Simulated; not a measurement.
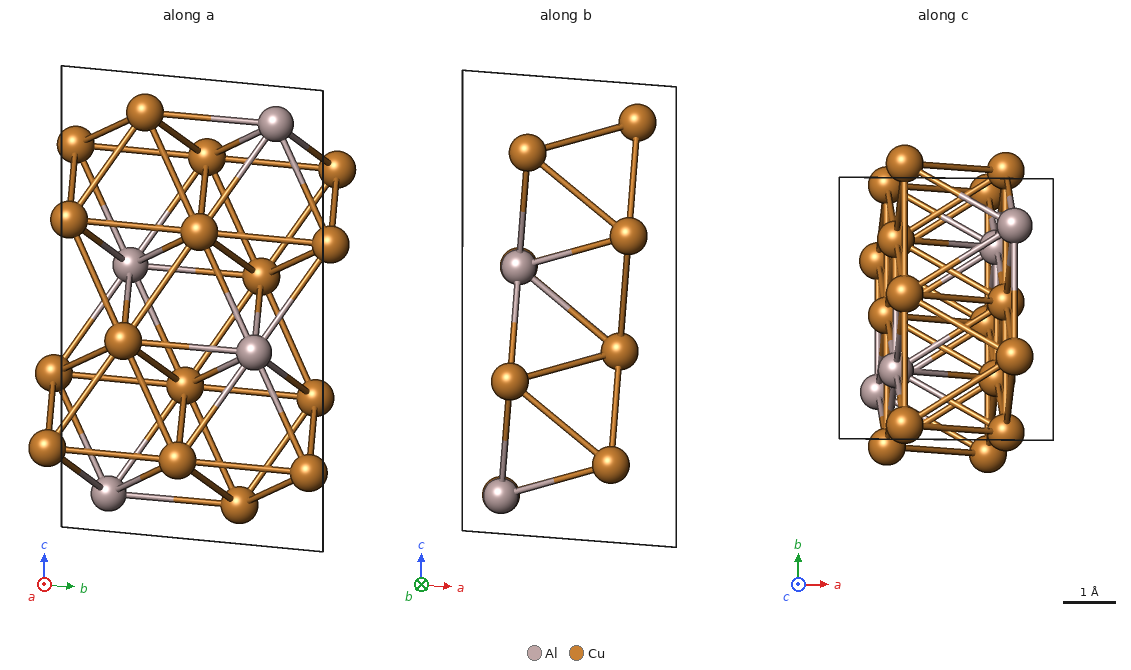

A ball-and-stick picture of a crystal structure, seen along the a axis, along the b axis and along the c axis. The frame is the conventional unit cell; atoms at its boundary are shown with their periodic copies.

Pairs joined by sticks: Al–Al up to 2.73 Å, Al–Cu up to 2.83 Å, Cu–Cu up to 2.83 Å (cut-off distances).

Q: Which compound is drawn?

A: AlCu3. The cell holds 4 Al, 12 Cu, counting shared atoms by their share.

Q: Give the crystal system and centring.

A: Primitive triclinic.

Q: What space-group symmetry does the structure have?

A: P-1 (No. 2).

Q: How far does the bonding extend?

A: The bonds build a three-dimensional framework.

Provenance: a structure listed in the Materials Project. The cell was then strained or its atoms displaced on purpose. It was the input of a calculation with the program.

At this level of theory the run's own cell isn't at rest (force components up to 1.8 eV/Å), so its distances can differ from those at equilibrium, the more so the softer the solid.

Cost: the PBEsol single point behind this (16 atoms in its input) needed 2.8 min of wall time on 2 threads of Intel Xeon at 2.7 GHz, with a peak memory of 3.1 GiB. The host was shared, so the time is rough. The program was a development build.
